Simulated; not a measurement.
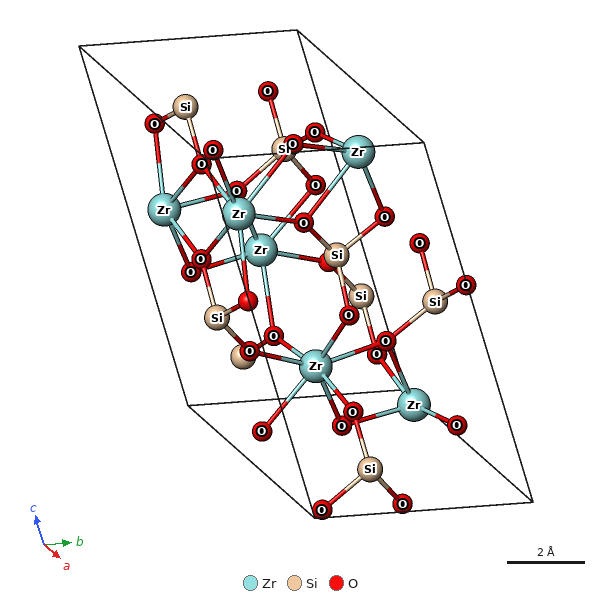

An orthographic ball-and-stick view of the structure, from a general direction. The lines enclose the supercell; boundary atoms appear with their images. The host is ZrSiO$_{4}$, in a cell of 36 sites, and the cell carries a charge of +1.

Q: Spot the defect.

A: An oxygen vacancy. Around the empty site lies one Si at about 1.6 Å.

All computed values are from DFT PBE, scalar-relativistic, plane waves, PAW. Settings: a 420 eV plane-wave basis, Brillouin-zone sampling on a 2×2×2 mesh, Gaussian smearing of 0.02 eV, collinear spins.

Q: Is the defect spin-polarised?

A: No net moment in this solution; with an odd number of electrons that comes from partly filled bands.

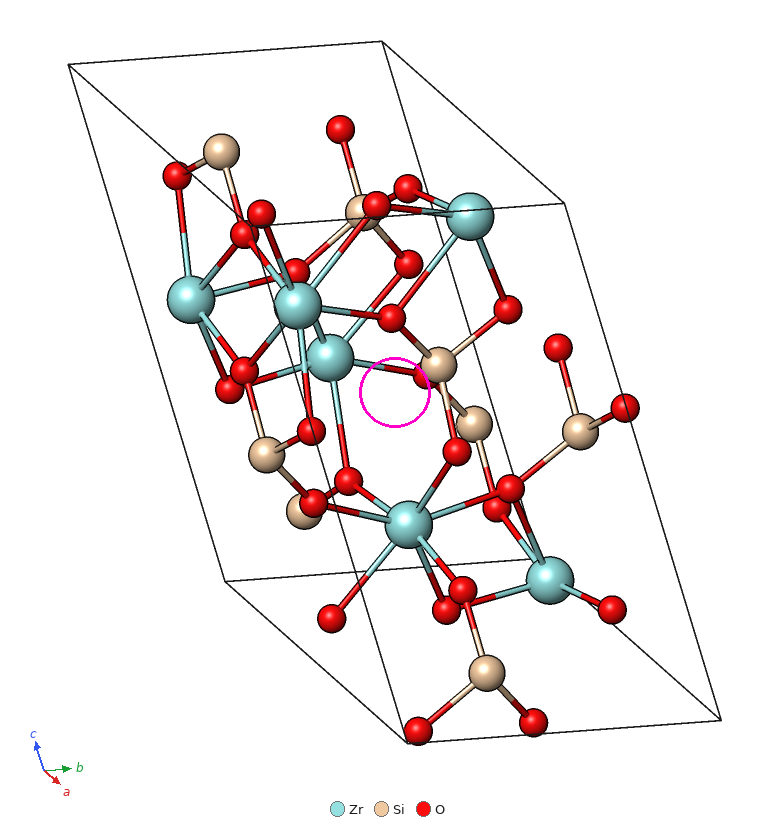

The same cell with a ring at the defect's site.

The atoms were relaxed in the host's cell with DFT PBE, scalar-relativistic, plane waves, PAW.

The PBE relaxation behind this (35 atoms in its input) took 85 s on 8 threads of Arm Neoverse V1, with a peak memory of 2.6 GiB. The machine was shared, and the program was a development build.
